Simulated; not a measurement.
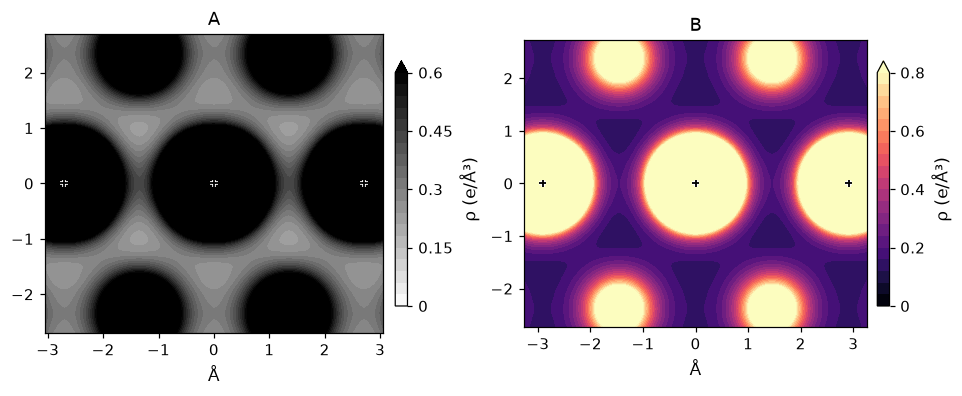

The valence pseudo-density of 2 systems, each on a plane through atoms (crosses mark nuclei in the plane).

The calculation used Kohn-Sham DFT of a periodic cell, r2SCAN, built-in PAW.

System 1: Ag, the (100) plane of the conventional cell. Space group P6₃/mmc.

System 2: Pt, the (010) plane of the conventional cell. Space group P6₃/mmc; a cell that goes back to a database of computed crystals (as listed there, or changed since), not necessarily the ambient phase; computed pressure about 11 GPa in this cell.

### Match each panel to its system.

Panel A is system 2, Pt: the plane holds Pt. Pt–Pt (2.70 Å): the density is about 0.43 e/Å³ at the midpoint. Panel B is system 1, Ag: the plane holds Ag. Ag–Ag (2.91 Å): ρ at the midpoint is about 0.2 e/Å³.

Run times: two timed runs behind this (r2SCAN single point; inputs of 2 atoms) took 3.5 s of wall time each, on 2 threads of Arm Neoverse V1 or Arm Neoverse V2. The hosts were shared, so the times are rough. The program was a development build.
